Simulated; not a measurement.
Consider TiPd2.

The calculation's input:

```
crystal:
  lattice:
    - [-1.637398, 1.637398, 4.388233]
    - [1.637398, -1.637398, 4.388233]
    - [1.637398, 1.637398, -4.388233]
  atoms:
    - { symbol: Pd, position: [0.343135, 0.343135, 0.0] }
    - { symbol: Pd, position: [0.656865, 0.656865, 0.0] }
    - { symbol: Ti, position: [0.0, 0.0, 0.0] }
hamiltonian:
  xc: lda
  pseudopotentials: { kind: paw }
kpoints:
  mp_grid: { grid: [11, 11, 11] }
scf:
  occupations: { method: fermi_dirac, width: 0.05 }
output:
  forces: true
  stress: true
  eigenvalues: true
  write_density: true
  write_potential: true
  elf: true
  volumetric_format: npy
```

Launched as:

```sh
dft run input.yaml --threads 2 --pin off --max-ram 5632MiB --backend cpu --events-out ev --progress --plain --runs-dir out
```

Below, planes, directions and counts refer to the conventional cell (a = 3.27 Å, b = 3.27 Å, c = 8.78 Å, α = 90.00°, β = 90.00°, γ = 90.00°).

Space group I4/mmm; a cell that goes back to a database of computed crystals (as listed there, or changed since), not necessarily the ambient phase; computed pressure about −13 GPa in this cell.

Level of theory: Kohn-Sham DFT of a periodic cell, LDA, built-in PAW.

Question: What can the converged valence pseudo-density and electron localisation function tell about the bonding?

Answer: Ti–Pd (2.69 Å): ρ is about 0.31 e/Å³ halfway; the ELF is about 0.30 at the midpoint (no localised pair shows between them).
Pd–Pd (2.75 Å): ρ is about 0.32 e/Å³ halfway; the ELF is about 0.25 at the midpoint (no shared electron pair shows on this line).
Pd–Pd (2.83 Å): ρ at the midpoint is about 0.26 e/Å³; the ELF is about 0.20 at the midpoint; no shared electron pair shows on this line.
Ti–Pd (3.01 Å): ρ at the midpoint is about 0.2 e/Å³; the ELF is about 0.30 at the midpoint.

Question: Metal or insulator at this level of theory?

Answer: It is gapless in this calculation (a metal or semimetal).

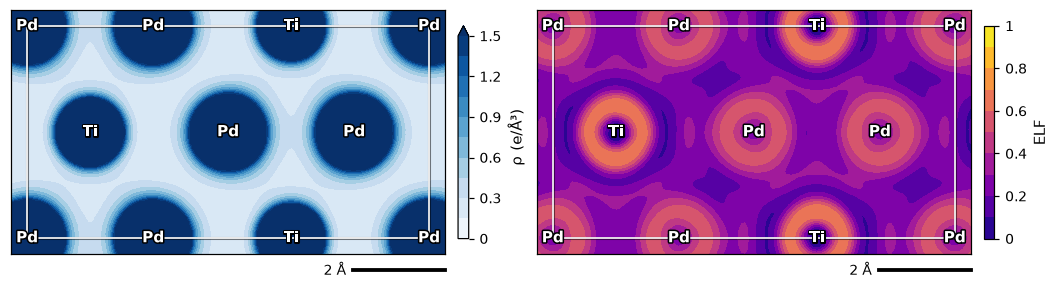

Computed valence pseudo-density and electron localisation function on the (11̄0) plane of the conventional cell, in this order. 

The density is the valence pseudo-density of a PAW calculation; it isn't the true density close to the nuclei.

Time and hardware: the LDA single point behind this (3 atoms in its input) took 4.1 s of wall time on 2 threads of AMD EPYC 7R43 (Zen 3), with a peak memory of 0.48 GiB. The host was shared with other jobs. The program was a development build.
